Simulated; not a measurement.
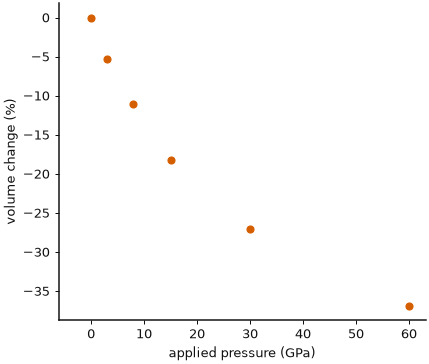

The figure shows the volume change against applied pressure for MnSe, space group Fm-3m (No. 225).

Cell as given: a = 3.806 Å, b = 3.806 Å, c = 3.806 Å, α = 60.00°, β = 60.00°, γ = 60.00°; 2 atoms.

Calculation: volume, enthalpy and cell of a crystal along a series of hydrostatic pressures at zero temperature, keeping its symmetry; changes are against the given cell; the k mesh follows the cell and the gap; plane waves with PAW datasets, Γ-centred k mesh. Level: PBE, collinear spin. The state reached is ferromagnetic.

- wave cutoff: 420 eV
- occupations: Gaussian
- k mesh at zero pressure: 14×14×14
- smearing width at zero pressure: 0.1 eV

The point at applied pressure −3 GPa is left out of the plot. What does the calculation give there?

| applied pressure (GPa) | volume change (%) |
| --- | --- |
| −3 | 7.23 |

Limits of the calculation: another magnetic order may lie lower.

Run times: 7 timed runs behind this (inputs of 2 atoms) needed 23 to 38 s of wall time each (median 27 s), on 1 to 2 threads of Arm Neoverse V2 (where recorded). Of these: PBE cell relaxation, 24 s on 2 threads. Some hosts were shared, and the program was a development build.
